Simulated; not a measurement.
## Electronic structure of Al$_{2}$As$_{2}$H (slab) in real space

Input file:

```
crystal:
  lattice:
    - [4.0049767185, 0.0, 0.0]
    - [-2.0024883593, 3.4684115798, 0.0]
    - [0.0, 0.0, 21.446572613]
  atoms:
    - { symbol: As, position: [0.0, 0.0, 0.186509988] }
    - { symbol: Al, position: [0.3333333333, 0.6666666667, 0.2246285473] }
    - { symbol: As, position: [0.3333333333, 0.6666666667, 0.3480331013] }
    - { symbol: Al, position: [0.6666666667, 0.3333333333, 0.3751915403] }
    - { symbol: H, position: [0.7777777778, 0.7777777778, 0.5337250301], spin: 1.0 }
basis:
  ecutwfc: 420
kpoints:
  mp_grid: { grid: [9, 9, 1] }
hamiltonian:
  xc: pbe
  pseudopotentials: { kind: paw, paw: { folder: soft_1 } }
  dispersion: d3bj
scf:
  occupations: { method: gaussian, width: 0.05 }
output:
  forces: true
  eigenvalues: true
  populations: true
  write_density: true
  write_potential: true
  elf: true
  volumetric_format: npy
magnetization:
  spin_polarized: true
efield:
  axis: 3
  dipole_correction: true
  ramp_width: 0.04
```

Launched as:

```sh
dft run input.yaml --threads 1 --pin off --max-ram 3072MiB --backend cpu --events-out ev --progress --plain --runs-dir out
```

A point of a scan over the structure, not its minimum; not relaxed (largest force 0.6 eV/Å); PAW files of the earlier set (soft_1); spin-polarised.

Theory: DFT PBE+D3(BJ), scalar-relativistic, plane waves, PAW.

In a PAW calculation such maps are meaningful between the atoms, not at the nuclei.

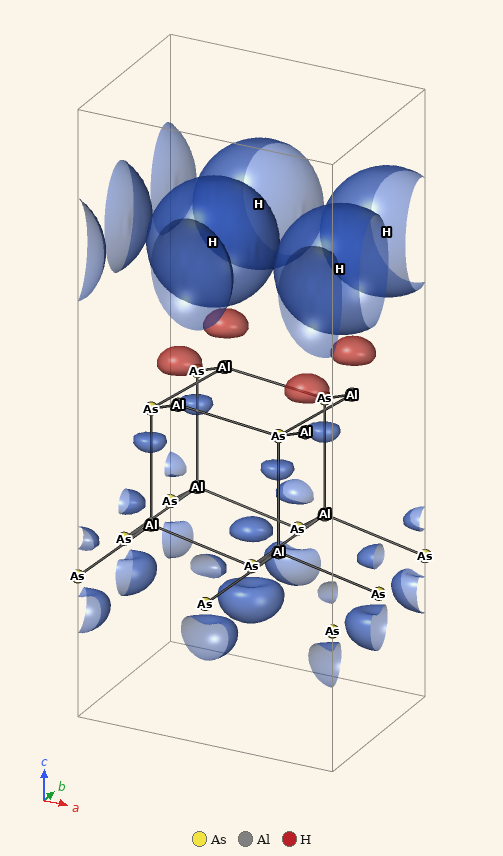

Figure 1. Isosurfaces of the spin density at +0.008 (blue) and −0.008 e/Å³ (red), seen slightly off an axis. Sticks mark near contacts.

Question: Where is the spin, and how is it ordered?

Answer: The largest spin moments sit on H: +0.9 μB in one cell of 5 atoms: a single local moment. The cell of the calculation (5 atoms) carries 1.0 μB of net spin moment.

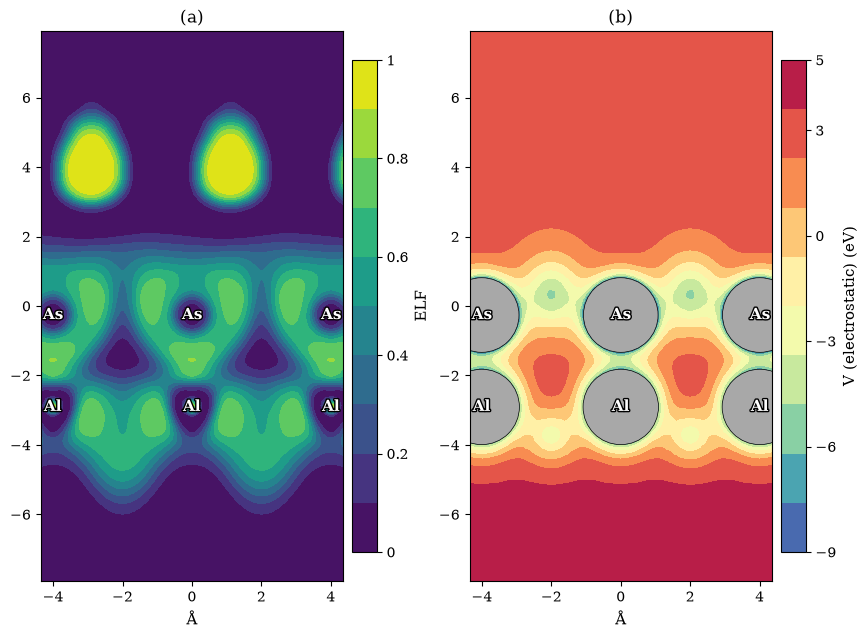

Figure 2. (a) electron localisation function; (b) electrostatic potential energy of an electron on the (11̄0) plane of the calculation cell, a cut from vacuum to vacuum. Grey discs cover the atomic cores in the potential map.

Question: Describe what can be read from this map.

Answer: The section cuts through Al and As sites. Al–As (2.65 Å): the ELF peaks at about 0.80 between the atoms. Outside the cores the potential energy rises away from the atoms and is highest in the vacuum; its zero is arbitrary.

Question: Does the calculation make it a metal, or give it a gap?

Answer: It is metallic or semimetallic at this level of theory: no gap opens.

The PBE+D3(BJ) single point behind this (5 atoms in its input) took 42 s of wall time on one thread of AMD EPYC 9R45 (Zen 5), with a peak memory of 0.8 GiB. The host was shared with other jobs. The program was a development build.
